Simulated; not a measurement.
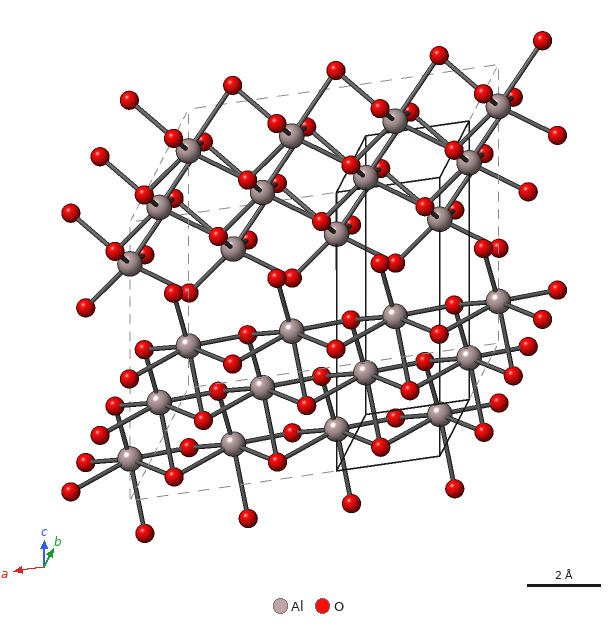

Structure drawing (ball-and-stick), viewed from a general direction. A block of 3×2×1 cells is shown, with one unit cell in solid outline. Some atoms of the next cells are drawn as well.

Al₂O₃, a = 2.96 Å, b = 2.90 Å, c = 9.34 Å, α = 90.00°, β = 90.00°, γ = 120.62°.

Run with DFT r2SCAN, scalar-relativistic, plane waves, PAW and these settings: wavefunction cutoff 500 eV, a 12×12×4 sampling of the Brillouin zone, Gaussian smearing of 0.05 eV, no spin polarisation.

Question: Does it come out as a metal, or with a gap?

Answer: An insulator at this level, with a gap of 5.27 eV on the k-mesh (the true edges may lie between mesh points, so the gap can be somewhat smaller).

Question: Which way would the volume go on relaxing?

Answer: The computed pressure is -8.3 GPa (stretched: it would shrink). The stress isn't hydrostatic: its largest component is 13.4 GPa in size.

The initial geometry was a structure listed in the Materials Project. The cell was then strained or its atoms displaced on purpose. An electronic-structure calculation with the program was run on it.

At this level of theory the run's own cell isn't at rest (stretched, at -8 GPa and force components up to 0.6 eV/Å), so its distances can differ from those at equilibrium, the more so the softer the solid.

Time and hardware: the r2SCAN single point behind this (5 atoms in its input) needed 15 s of wall time on one thread of Intel Xeon 6975P-C (Granite Rapids), with a peak memory of 0.67 GiB. Launch command: `dft run input.yaml --threads 1 --pin off --max-ram 2560MiB --backend cpu --events-out ev --progress --plain --runs-dir out`. The host was shared, so the time is rough. The program was a development build.
